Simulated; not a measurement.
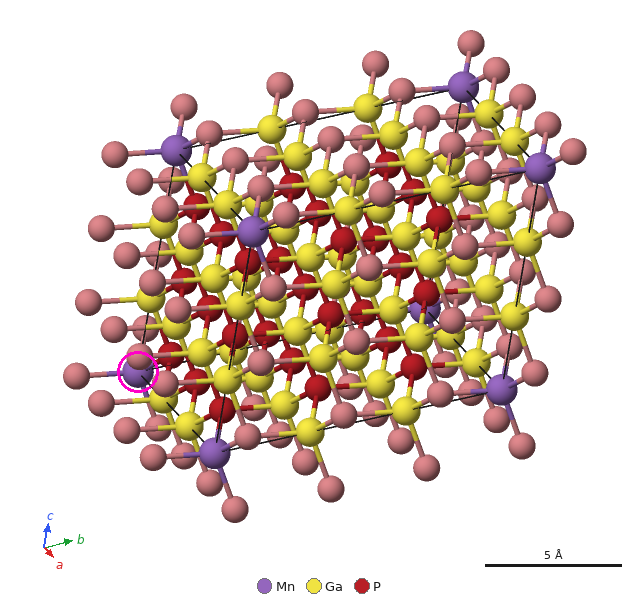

Ball-and-stick representation of a periodic structure, projected slightly off an axis. The frame is the simulation cell; atoms at its boundary are shown with their periodic copies. Atoms of adjacent cells appear where they bond to atoms in the box, in fainter colours.

Cell: a = 11.562 Å, b = 11.562 Å, c = 11.562 Å, α = 60.00°, β = 60.00°, γ = 60.00°.

The composition is MnGa26P27.

Describe the coordination of Ga.

Answer. Four P in a tetrahedral arrangement at about 2.4 Å.

One atom is circled. What is it, and what surrounds it?

Answer. It is the only manganese atom in the cell, bonded to four P in a tetrahedral arrangement at about 2.3 Å.

How far does the bonding extend?

Answer. The bonds build a three-dimensional framework.

The initial geometry was a structure as deposited in the Crystallography Open Database, repeated into a supercell with a point defect put in. The atoms were relaxed in a fixed cell with DFT, PBE, plane-wave PAW, scalar-relativistic.

Run time: a run of the calculation behind this (54 atoms in its input) needed 1.7 min of wall time on 4 threads of AMD EPYC 9R45 (Zen 5), with a peak memory of 7.4 GiB. The host was shared, so the time is rough. The program was a development build.
